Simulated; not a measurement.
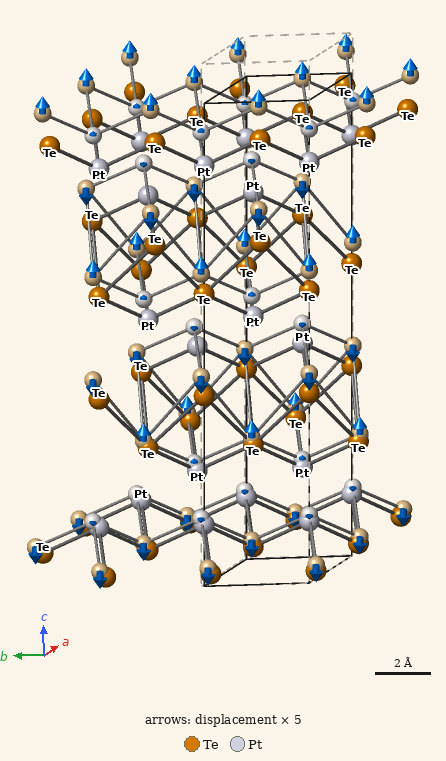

A crystal of TePt (set up in R-3m), drawn pale, and a changed version of it, drawn solid. The blue arrows show how the atoms are displaced (without the part that the change of the cell carries along), magnified 5 times. A ball-and-stick model of the conventional cell (3 times the calculation's cell), repeated 1 × 2 × 1 with one cell outlined, seen from a free direction. Lengths and directions refer to the drawn axes.

All numbers below come from DFT PBEsol, scalar-relativistic, plane waves, PAW. Settings: plane-wave cutoff 420 eV; k-point mesh 12 × 12 × 12; occupations gaussian; smearing width 0.1 eV; no spin polarisation.

**Describe the change and its computed effect.**

The crystal is put under a hydrostatic pressure of 15 GPa. Cell and atoms are relaxed at that pressure. The energy rises by 109 meV per atom. The pressure goes from 0.0 to 15.0 GPa. It is metallic before and after. The drawn cell changes as follows: a = b 3.964 → 3.857 Å (−2.7 %), c 19.833 → 18.336 Å (−7.5 %); the volume changes by −12.5 %. The largest moves relative to the cell, 0.13 Å, are those of Te atoms. By element the largest moves are Te 0.13 Å, Pt 0.03 Å. Some distances before and after: Te–Te 3.543 → 3.155 Å, Pt–Te 2.598 → 2.547 Å. The space group stays R-3m (No. 166).

Time and hardware: of two of the runs behind this (inputs of 4 atoms), the shorter took 3.1 min of wall time and the longer 4.6 min, on one thread of Arm Neoverse V1 or Arm Neoverse V2. Among them: PBEsol cell relaxation, 4.6 min. The hosts were shared with other jobs. The program was a development build.
